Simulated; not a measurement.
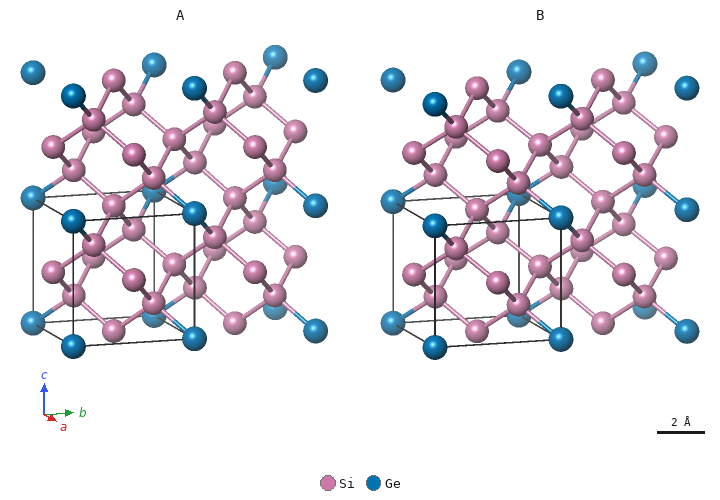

Two geometries of solid Si$_{7}$Ge (set up in P-43m): one is the relaxed structure, the other was perturbed away from it. A ball-and-stick model of the cell of the calculation, repeated 1 × 2 × 2 with one cell outlined, seen slightly off an axis.

All numbers below come from an electronic-structure code, DFT r2SCAN, scalar-relativistic, plane waves, PAW. (plane-wave cutoff 500 eV; k-point mesh 8 × 8 × 8; occupations gaussian; smearing width 0.02 eV; no spin polarisation)

### Which one is perturbed?

Structure B is the perturbed one. Biaxial strain in the a–b plane, +4.0 %, is applied. The c axis and the atoms are relaxed. The energy rises by 33.7 meV per atom. Pressure: 0.0 GPa before, −4.2 GPa after. The principal stresses (compression positive) are 0.0 GPa along c and −6.3 GPa across it. The drawn cell changes as follows: a = b 5.468 → 5.687 Å (+4.0 %), c 5.468 → 5.308 Å (−2.9 %); the volume changes by +5.0 %. No atom moves by more than 0.005 Å relative to the cell. Some distances before and after: Ge–Si 2.391 → 2.433 Å, Si–Si 2.360 → 2.401 Å. The space group (tolerance 0.01 Å) goes from P-43m (No. 215) to P-42m (No. 111).

Wall-clock times with 8 atoms in the input, where recorded: r2SCAN single point, 9.8 s; r2SCAN cell relaxation, 82 s. They ran on 2 threads of Intel Xeon Platinum 8488C (Sapphire Rapids). This isn't a like-for-like benchmark. The hosts were shared, and the program was a development build.
